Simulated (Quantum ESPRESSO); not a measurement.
# A series of single points on BaTiO3

System: BaTiO3 (Pm-3m, 5 atoms in the cell).
Method: Kohn-Sham DFT of a periodic cell, PBEsol, GBRV 1.5 PBEsol, no spin polarisation (Quantum ESPRESSO 7.5).

The 7 runs differ only in the geometry, by an even scaling of the cell at fixed fractional positions. The structure derives from an entry of the Crystallography Open Database.

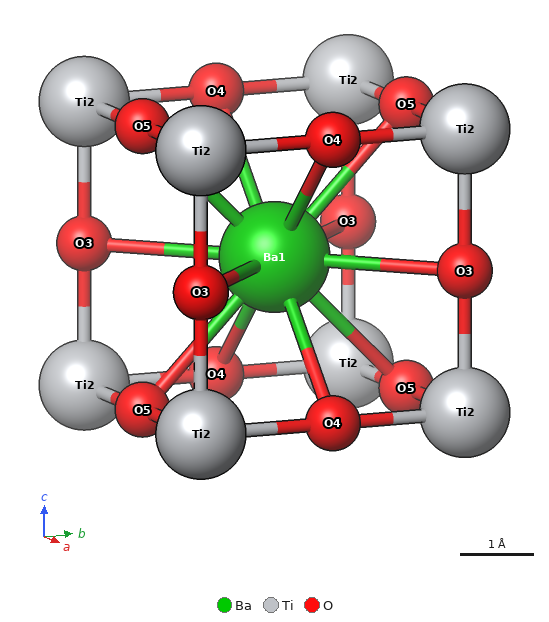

Figure 1. The structure of run 4 (ball-and-stick view of the cell of the calculation, seen slightly off an axis; atoms are numbered from 1 in the order of the input).

### Input of run 4
```
&CONTROL
  calculation = 'scf'
  prefix = 'pwscf'
  outdir = './tmp'
  pseudo_dir = './pseudo'
  tstress = .true.
  disk_io = 'nowf'
/
&SYSTEM
  ibrav = 0
  nat = 5
  ntyp = 3
  ecutwfc = 45
  ecutrho = 360
  nbnd = 28
  occupations = 'smearing'
  smearing = 'fd'
  degauss = 0.00367493
/
&ELECTRONS
  conv_thr = 1d-09
  electron_maxstep = 120
  mixing_beta = 0.5
/
ATOMIC_SPECIES
Ba   137.3270 ba_pbesol_v1.uspp.F.UPF
Ti    47.8670 ti_pbesol_v1.4.uspp.F.UPF
O     15.9990 o_pbesol_v1.2.uspp.F.UPF
CELL_PARAMETERS angstrom
   4.0060000000    0.0000000000    0.0000000000
   0.0000000000    4.0060000000    0.0000000000
   0.0000000000    0.0000000000    4.0060000000
ATOMIC_POSITIONS crystal
Ba     0.5000000000    0.5000000000    0.5000000000
Ti     0.0000000000    0.0000000000    0.0000000000
O      0.0000000000    0.0000000000    0.5000000000
O      0.0000000000    0.5000000000    0.0000000000
O      0.5000000000    0.0000000000    0.0000000000
K_POINTS automatic
7 7 7 0 0 0
```

Command:
```bash
OMP_NUM_THREADS=1 mpirun -n 2 pw.x -nk 2 -in pw.in > pw.out
```

Run 2 differs from it as follows:
```diff
-   4.0060000000    0.0000000000    0.0000000000
-   0.0000000000    4.0060000000    0.0000000000
-   0.0000000000    0.0000000000    4.0060000000
+   3.9518582279    0.0000000000    0.0000000000
+   0.0000000000    3.9518582279    0.0000000000
+   0.0000000000    0.0000000000    3.9518582279
```

### Results, with one run withheld

```tsv
run	volume per atom (Å³)	free energy per atom, from the lowest run given (meV)	pressure (GPa)	gap on the mesh (eV)
1	12.086	12.74	8.12	1.92
2	12.343	?	?	?
3	12.601	0.00	−0.12	1.85
4	12.858	2.86	−3.60	1.81
5	13.115	10.98	−6.70	1.77
6	13.372	23.80	−9.46	1.73
7	13.629	40.84	−11.92	1.68
```

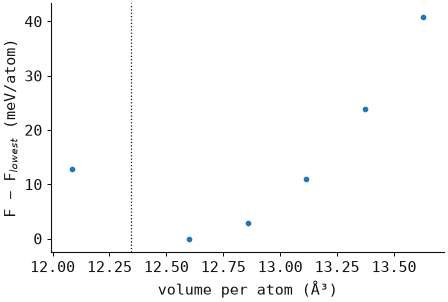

Figure 2. Free energy per atom of the runs given; the dotted line marks run 2.

Estimate the energy of run 2 from the others.

A cubic polynomial in V^(−2/3) (the Birch–Murnaghan form), fitted to the 6 runs given, misses them by under 0.01 meV per atom. With x = V^(−2/3) − 0.18155 Å⁻², it reads F = 4.5506 − 2901.7 x + 4.6079e+05 x² + 6.7319e+05 x³ (meV per atom). At run 2 it gives 3.07 meV per atom, and the run itself gives 3.07. The slope of the fit gives a pressure −dF/dV of 3.89 GPa there, and the run prints 3.76 GPa. The two needn't agree exactly: the fit is approximate, and the printed stress is taken on a finite basis. The fit has its minimum at 12.600 Å³ per atom, where V d²F/dV² gives 180 GPa: the bulk modulus at this level, since symmetry fixes the shape and the positions. The gap on the mesh goes, without turning, from 1.92 eV in run 1 to 1.68 eV in run 7; run 2 has 1.89 eV. These are gaps of this functional on this mesh, which can miss the band edges; they aren't the measured gap.

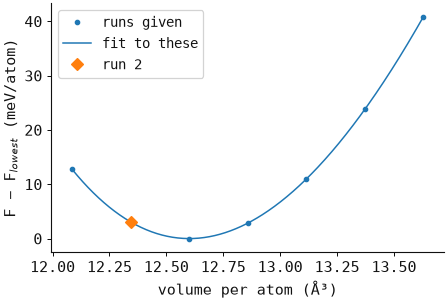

Figure 3. The fit and the withheld run.

### Some lines of the output (run 2)
```
[...]
     total energy              =    -286.44150491 Ry
     total energy              =    -286.27861288 Ry
     total energy              =    -286.73477220 Ry
     total energy              =    -286.73156916 Ry
     total energy              =    -286.73598703 Ry
     total energy              =    -286.73617165 Ry
     total energy              =    -286.73617971 Ry
     total energy              =    -286.73617989 Ry
     total energy              =    -286.73617988 Ry
     the Fermi energy is    11.7166 ev
!    total energy              =    -286.73617989 Ry
     The total energy is F=E-TS. E is the sum of the following terms:
     Computing stress (Cartesian axis) and pressure
          total   stress  (Ry/bohr**3)                   (kbar)     P=       37.62
```

Notes on the run: negative rho.

Timing: 7 timed runs behind this (PBEsol single point; inputs of 5 atoms) needed 15 to 21 s of wall time each (median 19 s), on 2 MPI ranks of Arm Neoverse V1. The hosts were shared with other jobs, which can slow a run.
